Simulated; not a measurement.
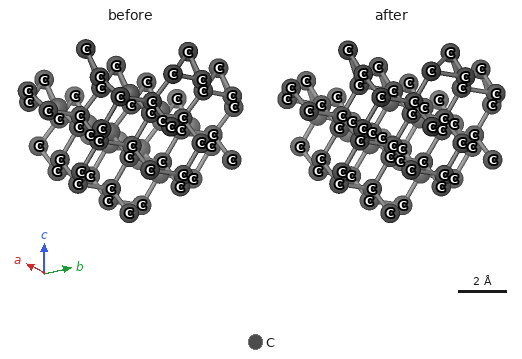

The structure of a slab of composition C (cut from the Fd-3m phase) before (left) and after (right) a constrained relaxation, at one scale.

A ball-and-stick model of the atoms within 5.0 Å of the atom that moves most (axes of the 3 × 2 repeat of the cell, outlined in the plane, without the vacuum), seen from a free direction.

Case: C put at a bridge C-C site. The slab is the (1 1 0) face of C with C on it. 6 atoms are held fixed.

Theory: DFT PBEsol, scalar-relativistic, plane waves, PAW. (plane-wave cutoff 420 eV; k-point mesh 11 × 8 × 1; occupations gaussian; smearing width 0.05 eV; collinear spin; dipole correction; atoms relaxed in a fixed cell; force threshold 0.03 eV/Å; at most 70 steps)

**Describe what moved and what it gained.**

The atom that moves furthest is a C atom (0.20 Å at 44° to the normal (+c side)). The cell doesn't change. Some distances before and after: C–C 1.428 → 1.572 Å, C–C 1.866 → 1.727 Å, C–C 1.538 → 1.426 Å, C–C 1.588 → 1.553 Å. Among the angles between lasting bonds that change: C–C–C 123.3° → 106.1°, C–C–C 161.9° → 174.5°, C–C–C 100.0° → 109.2°. Over 7 accepted moves (8 points after the start) the energy falls by 0.901 eV per cell of the calculation. Largest force component left free by the constraints: 5.6 eV/Å at the start, 0.0071 eV/Å at the end. The line search rejected the trial step at point 4 of the run, counted from 0. The program noted that the starting moments weren't kept.

Limits of the set-up: the periodic images lie only 2.5 Å apart, so the values are limited by the cell's size.

Cost: the PBEsol relaxation behind this (13 atoms in its input) took 12 min of wall time on one thread of Arm Neoverse V2, with a peak memory of 0.75 GiB. The command was `dft run input.yaml --threads 1 --pin off --max-ram 2560MiB --backend cpu --events-out ev --progress --plain --runs-dir out`. The host was shared, and the program was a development build.
